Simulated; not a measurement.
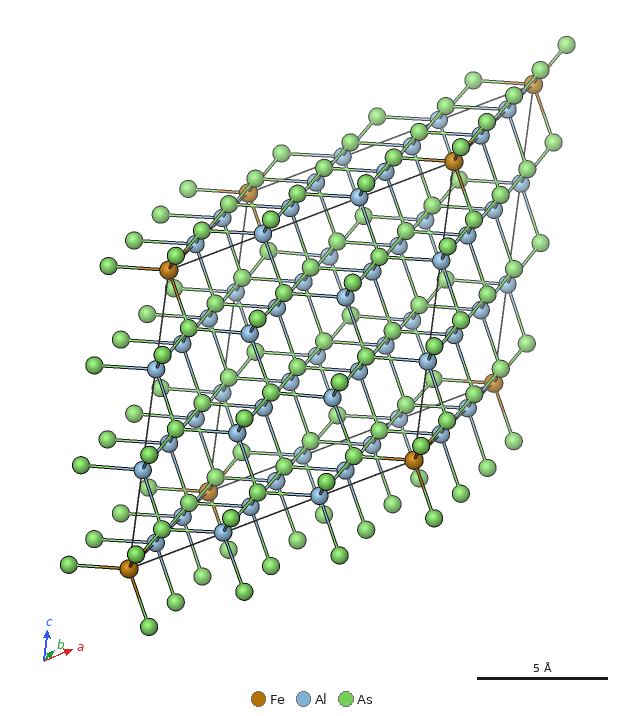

View slightly off an axis, drawn as a ball-and-stick model. The parallelepiped is the simulation cell. Some atoms of the next cells are drawn as well.

Connected in the drawing: Al–As up to 3.09 Å, As–Fe up to 3.03 Å (cut-off distances).

The composition is Al26FeAs27.

> How many neighbours does Al have, and of what kind?

Each Al has four As in a tetrahedral arrangement at about 2.4 Å.

> How is Fe coordinated?

Four As in a tetrahedral arrangement at about 2.4 Å.

> What extended units do the bonds make?

The bonds build a three-dimensional framework.

Its origin is a structure as deposited in the Crystallography Open Database, repeated into a supercell with a point defect put in. The atoms were relaxed in a fixed cell with DFT, PBE, plane-wave PAW, scalar-relativistic.

The run behind this (54 atoms in its input) needed 4.4 min of wall time on 4 threads of Arm Neoverse V1, with a peak memory of 7.2 GiB. The host was shared, so the time is rough. The program was a development build.
